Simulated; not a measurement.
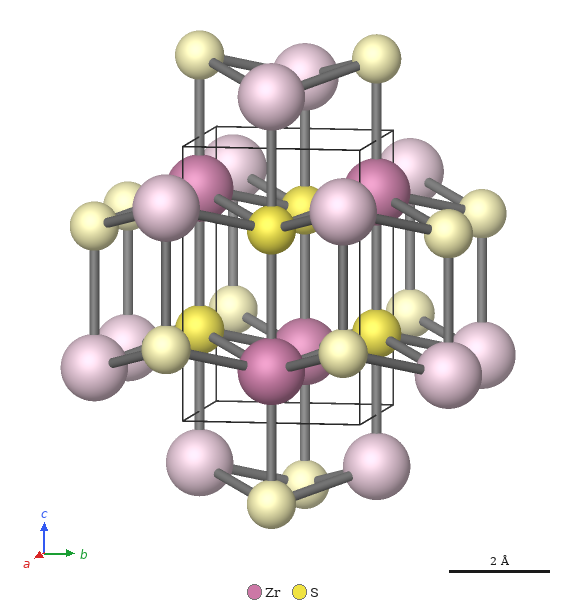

View slightly off an axis, drawn as a ball-and-stick model. Thin lines show the conventional unit cell, with boundary atoms drawn in all their periodic places. Atoms outside the box are added where they are bonded to one inside, in fainter colours.

ZrS, space group P4/nmm (No. 129), a = 3.607 Å, b = 3.607 Å, c = 5.530 Å, α = 90.00°, β = 90.00°, γ = 90.00°. Starting structure: a structure as deposited in the Crystallography Open Database. Earlier steps of the study may have refined or changed the cell and positions. A calculation with the program used it as input.

This one geometry was computed with an electronic-structure code (DFT, plane waves, PAW) at four levels of theory: PBE with spin-orbit coupling, PBE, PBEsol and r2SCAN.

Q: Which level gives the highest pressure at this volume, and what does that say about its equilibrium volume?

A: Highest: PBE with spin-orbit coupling (0.0 GPa), PBE (0.0 GPa) and r2SCAN (-0.1 GPa), which points to the largest equilibrium volume. Lowest, with the smallest volume: PBEsol (-4.9 GPa). Levels within 0.5 GPa of each other can't be told apart.

Q: How does the band gap change with the level of theory?

A: All levels give a metal.

Q: Collect the results in a table.

A:
| level | cutoff (eV) | k-mesh of the run's cell | gap (eV) | pressure (GPa) |
| --- | --- | --- | --- | --- |
| PBE with spin-orbit coupling | 420 | 12×12×8 | metal | 0.0 |
| PBE | 420 | 12×12×8 | metal | 0.0 |
| PBEsol | 420 | 12×12×8 | metal | -4.9 |
| r2SCAN | 500 | 12×12×8 | metal | -0.1 |

Gaps are taken on the k-mesh, the band path or extra points of each run.

Wall time of the runs with 4 atoms in the input: PBEsol single point, 51 s; PBE single point, 52 s; r2SCAN single point, 1.7 min; PBE single point with spin-orbit coupling, 2.4 min. They ran on one thread (processor not recorded). This isn't a like-for-like benchmark. The program was a development build.
